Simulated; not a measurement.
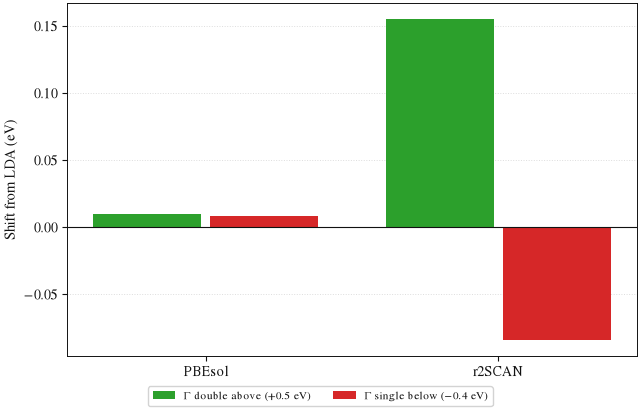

Levels near the Fermi level of Mo2N, space group R-3m (No. 166), 3 atoms in the primitive cell (a = 2.882 Å, c = 15.006 Å (hexagonal axes)), a metal, by three methods on one cell, as shifts from LDA. Each level is counted from the Fermi level of its run and named by k point, degeneracy (spin aside) and side; the legend gives its LDA energy. The cell is at −12 GPa in LDA.

**Which method departs most from LDA, and how?**

r2SCAN: it moves Γ double above by +0.15 eV and Γ single below by −0.08 eV. At these levels the other method stays within 0.01 eV of LDA.

```
method  Γ double above (eV)  Γ single below (eV)
   LDA                 0.46                −0.45
PBEsol                 0.47                −0.44
r2SCAN                 0.62                −0.53
```

Settings. LDA: all-electron LAPW, 11×11×11 k mesh, Fermi-Dirac smearing of 0.05 eV. PBEsol: all-electron LAPW, 11×11×11 k mesh in the self-consistent step, Fermi-Dirac smearing of 0.05 eV. r2SCAN: all-electron LAPW, 11×11×11 k mesh, Fermi-Dirac smearing of 0.05 eV. No run carries moments or holds spin-orbit coupling.

The cell comes from a database of computed structures, and whether it is the stable form of this composition wasn't checked. The Fermi levels are those of this mesh and smearing.

Cost: 3 timed runs behind this (inputs of 3 atoms) needed 34 to 40 s of wall time each, on 2 threads of Arm Neoverse V1 or Arm Neoverse V2. For example: LDA single point, 34 s; r2SCAN single point, 40 s. This isn't a like-for-like benchmark. The hosts were shared, so the times are rough. The program was a development build.
